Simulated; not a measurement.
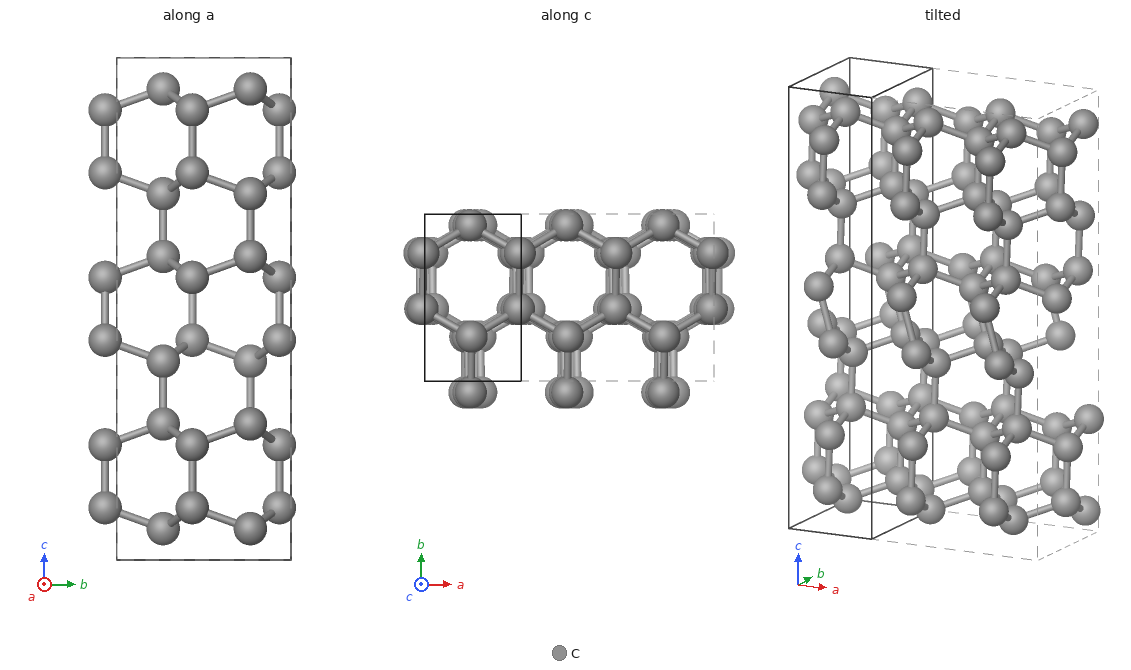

The image is a ball-and-stick drawing of a crystal, viewed along the a axis, along the c axis and slightly off an axis. The picture spans 3×1×1 cells, one conventional unit cell being drawn with solid lines.

- The element is carbon.
- The lattice is base-centred monoclinic and the space group C2 (No. 5).
- The cell holds 24 atoms.
- The coordination shell of C holds four C in a distorted tetrahedral arrangement.
- The bonds build a three-dimensional framework.

The structure comes from an entry, possibly a prediction, of the Crystallography Open Database. The cell was then strained or its atoms displaced on purpose. The program was used for an electronic-structure calculation on it.

At this level of theory the run's own cell isn't at rest (force components up to 3.3 eV/Å), so its distances can differ from those at equilibrium, the more so the softer the solid.

Timing: a run of the PBE single point behind this (12 atoms in its input) took 5.3 s of wall time on 2 threads of Arm Neoverse V2, with a peak memory of 0.36 GiB. The host was shared with other jobs. The program was a development build.
